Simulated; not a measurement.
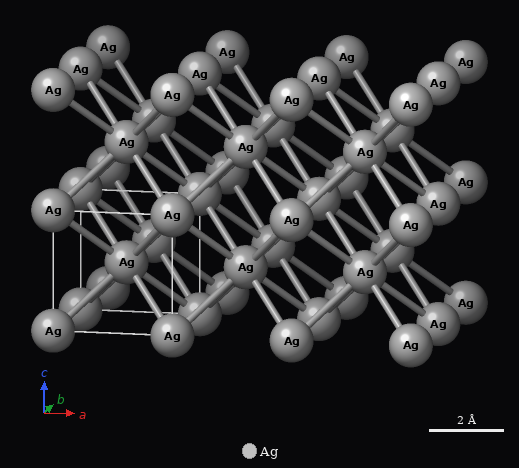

Reference structure: a symmetric starting cell of Ag. The picture is a ball-and-stick view of the conventional cell (2 times the calculation's cell), repeated 3 × 2 × 2 with one cell outlined, seen slightly off an axis. Lengths and directions refer to the drawn axes.

Level of theory: DFT PBE, scalar-relativistic, plane waves, PAW. (plane-wave cutoff 420 eV; k-point mesh 18 × 18 × 18; occupations gaussian; smearing width 0.1 eV; no spin polarisation)

The variant: All lengths are scaled by −0.9 % (volume −2.8 %), the atoms keeping their fractional coordinates. No relaxation follows. The starting cell wasn't computed here and needn't be at equilibrium, so pressure and forces aren't due to the change alone.

Question: Predict the response.

Answer: The pressure is 1.9 GPa (not all of it need come from the change, since the unchanged cell can be under pressure at this level too). All forces vanish by symmetry. Near-neighbour distances before and after: Ag–Ag 2.868 → 2.841 Å. The space group stays Im-3m (No. 229).

Cost: the PBE single point behind this took 5.1 s of wall time on one thread (processor not recorded). Command: `dft run input.yaml --threads 1 --pin off --max-ram 1331MiB --backend cpu --events-out ev --progress --plain --runs-dir out`. The program was a development build.
